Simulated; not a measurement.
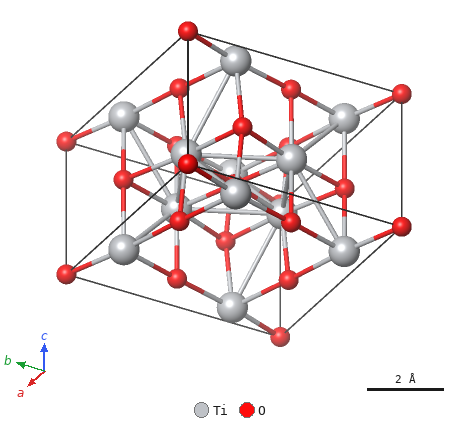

The image is a ball-and-stick drawing of a crystal, viewed from a general direction. The box is the conventional unit cell; atoms on or close to its faces, edges and corners are drawn wherever they repeat.

Ti$_{4}$O$_{5}$, space group I4/m (No. 87), a = 6.54 Å, b = 6.54 Å, c = 4.12 Å, α = 90.00°, β = 90.00°, γ = 90.00°.

All computed values are from DFT PBEsol, scalar-relativistic, plane waves, PAW. Settings: plane waves up to 420 eV, k-points about 0.15 Å⁻¹ apart, Gaussian smearing of 0.15 eV, no spin polarisation.

### Metal or not?

No gap: in this calculation bands cross the Fermi level.

### Would the cell expand or shrink if it could?

The computed pressure is 0.0 GPa, close to zero.

The cell started as a structure listed in the Materials Project. Earlier steps of the study, as a rule a relaxation of our own, may have changed the cell and positions, so they can lie some per cent off the listed ones. An electronic-structure calculation with the program was run on it.

Cost: a run of the PBEsol single point behind this (9 atoms in its input) took 9.7 s of wall time on 2 threads of AMD EPYC 9R45 (Zen 5), with a peak memory of 0.97 GiB. The host was shared, and the program was a development build.
